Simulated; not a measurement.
# Ge: 5 runs along one coordinate

System: Ge (I4₁/amd, 2 atoms in the cell).
Method: DFT PBEsol, scalar-relativistic, plane waves, PAW, no spin polarisation.

The 5 runs differ only in the geometry, by a strain of the cell at fixed fractional positions. Against run 3, the strain is εxx = η and εyy = η. The structure derives from an entry of the Crystallography Open Database.

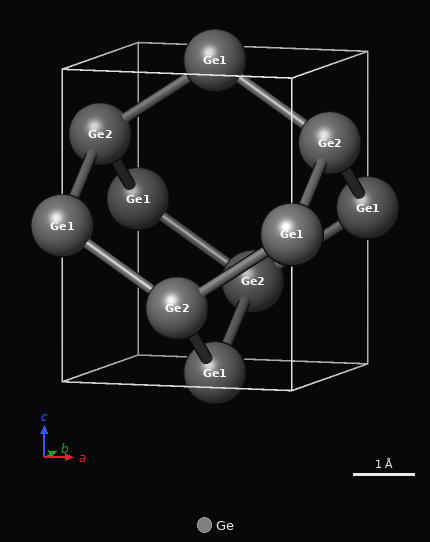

Figure 1. The structure of run 3 (ball-and-stick view of the cell 2 times as large as that of the calculation, set on its symmetry axes, seen slightly off an axis; atoms are numbered from 1 in the order of the input). An atom can appear more than once, as a periodic image.

## Input of run 3
```yaml
crystal:
  lattice:
    - [0.0, 2.82877, 2.6024684]
    - [2.82877, 0.0, 2.6024684]
    - [2.82877, 2.82877, 0.0]
  atoms:
    - { symbol: Ge, position: [0.5, 0.5, 0.5] }
    - { symbol: Ge, position: [0.75, 0.75, 0.75] }
basis:
  ecutwfc: 420
kpoints:
  mp_grid: { grid: [14, 14, 14] }
hamiltonian:
  xc: pbesol
scf:
  occupations: { method: gaussian, width: 0.15 }
output:
  forces: true
  stress: true
  eigenvalues: true
```

Command:
```bash
dft run input.yaml --threads 1 --pin off --max-ram 2560MiB --backend cpu --events-out ev --progress --plain --runs-dir out
```

Lattice vectors (Å) and fractional positions of run 3:
```
   0.000000    2.828770    2.602468
   2.828770    0.000000    2.602468
   2.828770    2.828770    0.000000
Ge  0.500000  0.500000  0.500000
Ge  0.750000  0.750000  0.750000
```

Run 4 differs from it as follows:
```diff
-    - [0.0, 2.82877, 2.6024684]
-    - [2.82877, 0.0, 2.6024684]
-    - [2.82877, 2.82877, 0.0]
+    - [0.0, 2.9419208, 2.6024684]
+    - [2.9419208, 0.0, 2.6024684]
+    - [2.9419208, 2.9419208, 0.0]
```

## Results, with one run withheld

```tsv
run	strain parameter η (%)	free energy per atom, from the lowest run given (meV)	pressure (GPa)
1	−8.0000	347.93	32.21
2	−4.0000	112.88	17.73
3	0.0000	0.00	7.61
4	4.0000	?	?
5	8.0000	20.57	−3.70
```

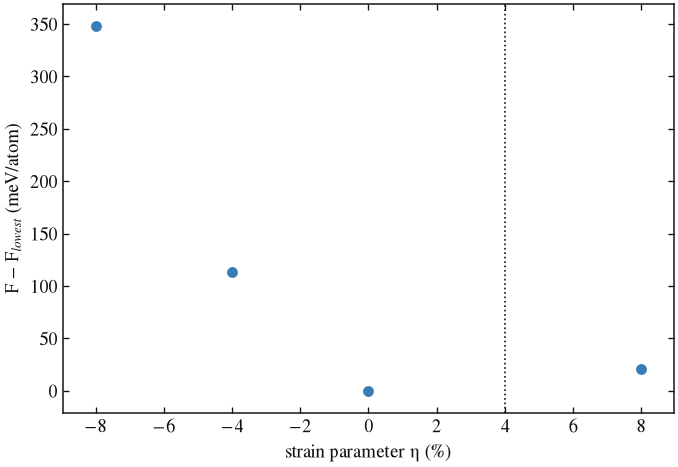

Figure 2. Free energy per atom of the runs given; the dotted line marks run 4.

Fit the runs given and predict run 4.

A quadratic polynomial in the coordinate, fitted to the 4 runs given, misses them by at most 8.74 meV per atom. With x = η + 1.0000, it reads F = 16.596 − 26.115 x + 2.9643 x² (meV per atom). At run 4 it gives −39.87 meV per atom, and the run itself gives −22.15. The fit has its minimum at η = 3.4049 %. The fit misses that run by 17.72 meV per atom.

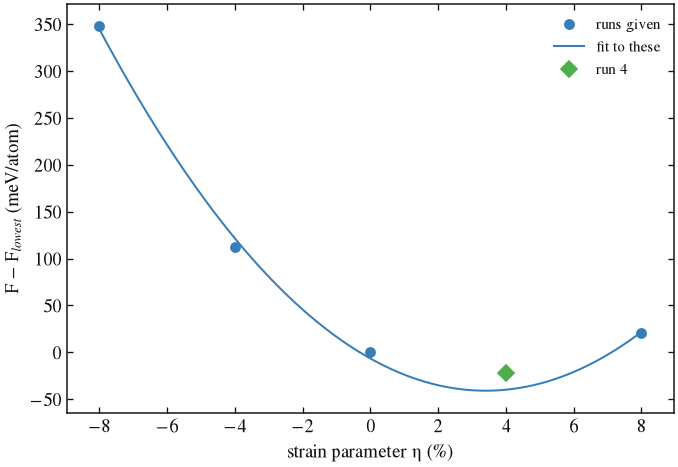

Figure 3. The fit and the withheld run.

## Output, shortened to warnings, some set-up lines, iterations and results (run 4)
```
Basis set: ecut = 420 eV, 877 PW (Γ), exchange–correlation on 54×54×60 points (8 copies of the dense FFT grid, shifted against one another)
Symmetry: 16 space group operations
k-points: 244 of 2744
Initial density: superposition of atomic densities (neutral atoms: chi_scale 0, normalization atom), corrected by the library's trained network
[...]
SCF iter   1: F=—  HF=-8506.910896 eV  |F-HF|=—  |Δ(HF+E_count)|=         —  Δρ=2.39e-3  dr2=2.52e-3  ethr=1.77e-3  ⟨swp⟩=5.2  Hψ=20186  notcnv=0
SCF iter   2: F=—  HF=-8506.909649 eV  |F-HF|=—  |Δ(HF+E_count)|=   1.25e-3  Δρ=1.68e-3  dr2=1.34e-3  ethr=8.98e-6  ⟨swp⟩=1.3  Hψ=6430  notcnv=0
SCF iter   3: F=—  HF=-8506.909760 eV  |F-HF|=—  |Δ(HF+E_count)|=   1.11e-4  Δρ=9.54e-4  dr2=1.75e-4  ethr=4.78e-6  ⟨swp⟩=2.0  Hψ=7813  notcnv=0
SCF iter   4: F=—  HF=-8506.909579 eV  |F-HF|=—  |Δ(HF+E_count)|=   1.81e-4  Δρ=2.55e-4  dr2=6.56e-5  ethr=6.26e-7  ⟨swp⟩=2.0  Hψ=7813  notcnv=0
SCF iter   5: F=—  HF=-8506.909585 eV  |F-HF|=—  |Δ(HF+E_count)|=   6.12e-6  Δρ=1.53e-4  dr2=1.62e-5  ethr=2.34e-7  ⟨swp⟩=2.0  Hψ=7808  notcnv=0
SCF iter   6: F=—  HF=-8506.909591 eV  |F-HF|=—  |Δ(HF+E_count)|=   5.99e-6  Δρ=4.17e-5  dr2=9.52e-7  ethr=5.80e-8  ⟨swp⟩=2.0  Hψ=5376  notcnv=0
SCF iter   7: F=-8506.909592 eV  HF=-8506.909592 eV  |F-HF|=8.48e-9  |Δ(HF+E_count)|=   4.63e-7  Δρ=4.49e-6  dr2=1.27e-8  ethr=3.57e-10  ⟨swp⟩=3.0  Hψ=17658  notcnv=0
SCF 1 converged in 7 iterations: F = -8506.909592 eV  dr2 = 1.27e-8
SCF converged after 7 iterations
Free energy (F): -8506.909592 eV
Harris-Foulkes:  -8506.909592 eV  (|F-HF|=8.48e-9)
Internal energy: -8506.907488 eV  (E = F + TS)
E sigma→0 (E₀):  -8506.908540 eV
Entropy (-TS):   -0.002104 eV (-1.052 meV/atom)
Fermi energy:    8.480593 eV
--- Per-component energies (eV) ---
  E_band       = -300.786420
  E_kinetic    = 223.208369
  E_local      = -4924.099553  (includes V_loc(G=0)·N_el)
  E_nonlocal   = 840.138650
  E_hartree    = 2157.854275
  E_xc         = -150.020669
  E_vxc        = -129.564198  (∫ρ·V_xc dr)
  E_paw        = -3958.006996  (= ΣΔE_a)
  E_vpaw       = -626.184060  (= ΣTr[D̂ρ^β])
  E_aug_tail   = 0.000673  (compensation charges beyond the density's cutoff)
  E_ewald      = -2697.818109
  E_core_change = 1.835872  (= ΣΔE_core)
  E_smearing   = -0.002104  (= −TS)
  E_closure    = -0.000000  (closes the sum)
  Σ components = -8506.909592   (vs F -8506.909592, Δ=0.00e0)
--- Forces (eV/Å), atoms counted from 1 ---
  atom   1  Ge     0.00000000    -0.00000000     0.00000000
  atom   2  Ge     0.00000000    -0.00000000     0.00000000
  max |Σ_I F_I| component: 5.55e-17 eV/Å
--- Stress (GPa, compression-positive) ---
       -1.288491       0.000000       0.000000
        0.000000      -1.288491       0.000000
        0.000000       0.000000       4.993043
  P = ⅓ Tr σ = 0.8054 GPa (8.054 kbar)
```

Cost: 5 timed runs behind this (PBEsol single point; inputs of 2 atoms) took 6.6 to 24 s of wall time each (median 18 s), on one thread of Intel Xeon at 2.5 GHz (Skylake/Cascade Lake). The hosts were shared, and the program was a development build.
